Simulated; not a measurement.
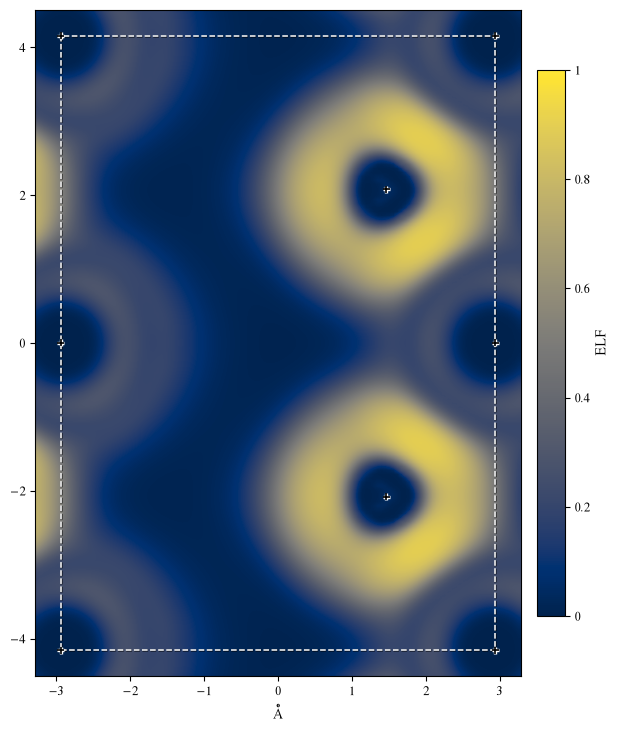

The electron localisation function on a plane through atoms (crosses mark nuclei in the plane).

Theory: DFT PBEsol, scalar-relativistic, plane waves, PAW.

Candidates:
A. TiSi2, a = 3.52 Å, b = 13.35 Å, c = 3.56 Å, α = 90.00°, β = 90.00°, γ = 90.00°. Space group Cmcm; a cell that goes back to a database of computed crystals (as listed there, or changed since), not necessarily the ambient phase; computed without spin polarisation.
B. PtSe2, a = 3.76 Å, b = 3.76 Å, c = 4.86 Å, α = 90.00°, β = 90.00°, γ = 120.00°. Space group P-3m1.
C. InP, a = 5.88 Å, b = 5.88 Å, c = 5.88 Å, α = 90.00°, β = 90.00°, γ = 90.00°. Space group F-43m.

Which candidate gave the map?

Answer. Candidate C: InP on the (101) plane of the conventional cell, which holds In and P. In–P (2.55 Å): the ELF peaks at about 0.90 in the valence shell of P, 0.9 Å from its nucleus, and is about 0.55 at the midpoint.

Time and hardware: 3 timed runs behind this (PBEsol cell relaxation; inputs of 2 to 6 atoms) took 15 to 94 s of wall time each, on one thread of various Arm Neoverse and Intel Xeon processors. The hosts were shared, so the times are rough. The program was a development build.
